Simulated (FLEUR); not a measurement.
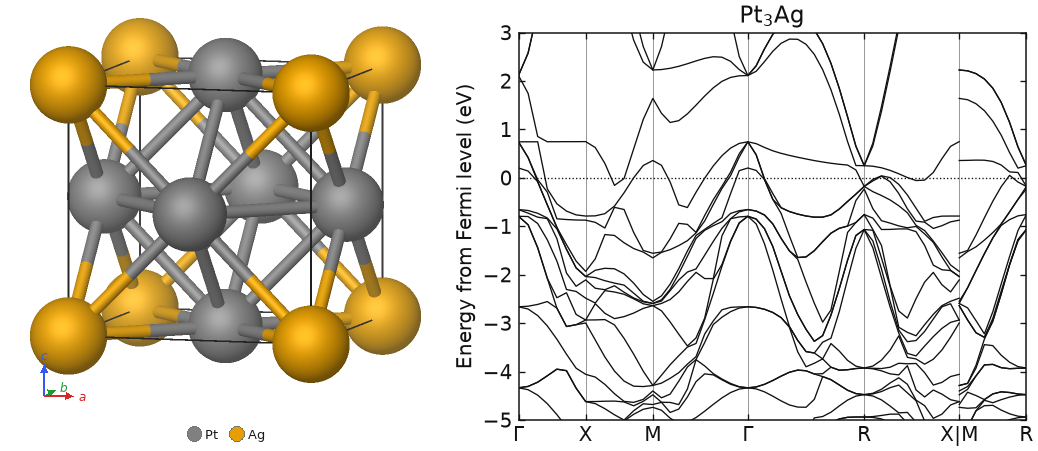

Band structure, beside the structure. Energies are counted from the Fermi level.

The material is Pt₃Ag, space group Pm-3m, 4 atoms in the cell; cubic a = 3.900 Å.

Method: r2SCAN, all-electron, no spin polarisation, no spin-orbit coupling, 7×7×7 k mesh, Fermi-Dirac smearing of 0.05 eV (FLEUR MaX-R8.1 (later development tree)).

Does this material conduct, going by its bands?

Answer. A metal: bands cross the Fermi level along this path.

Which levels at Γ lie nearest to the Fermi level?

Answer. At Γ the nearest levels lie 0.66 eV below and 0.20 eV above the Fermi level.

The meta-GGA is that of a development version, with a GGA for the radial functions and cores and without core tails. Spin-orbit coupling is left out, which matters for Pt. Bands are joined in order of energy, so crossings between the computed points show as kinks or gaps.

Time and hardware: the r2SCAN band structure behind this (4 atoms in its input) took 1.9 min of wall time on one thread of Arm Neoverse V1. The command was `inpgen -f crystal.txt -profile fastHighL; fleur_MPI; fleur_MPI (bands)`. The host was shared with other jobs, which can slow a run.
